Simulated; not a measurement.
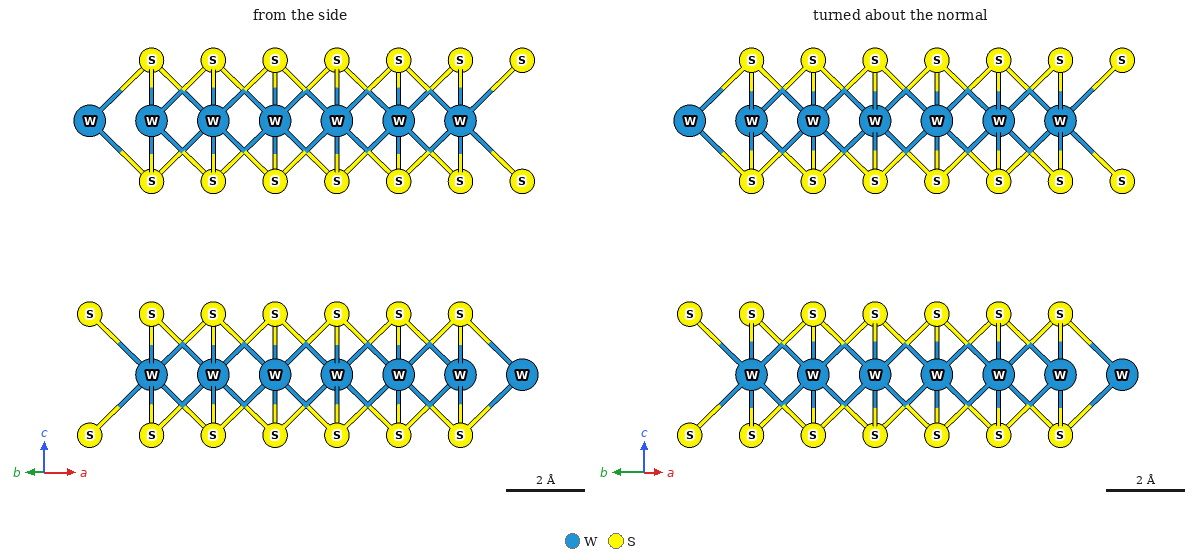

A ball-and-stick picture of a periodic slab, seen from the side and turned about the normal. The surface normal points up in side views; the vacuum is left out. 3×3 cells are drawn in the plane, with atoms at the edges repeated.

The cell holds 2 W, 4 S.

**With which atoms do the two faces end?**

The top face ends in S, the bottom face in S. The two faces are alike.

**What height do the atoms span?**

About 10 Å from the lowest to the highest atom.

**How are the atomic planes stacked?**

Six planes: S / W / S / S / W / S.

The cell started as a structure listed in the Materials Project. What is shown is the relaxed result from the program, DFT r2SCAN, scalar-relativistic, plane waves, PAW.

Timing: a run of the r2SCAN cell relaxation behind this took 2.2 min of wall time on one thread of Intel Xeon Platinum 8259CL (Skylake/Cascade Lake). Shared host; development build.
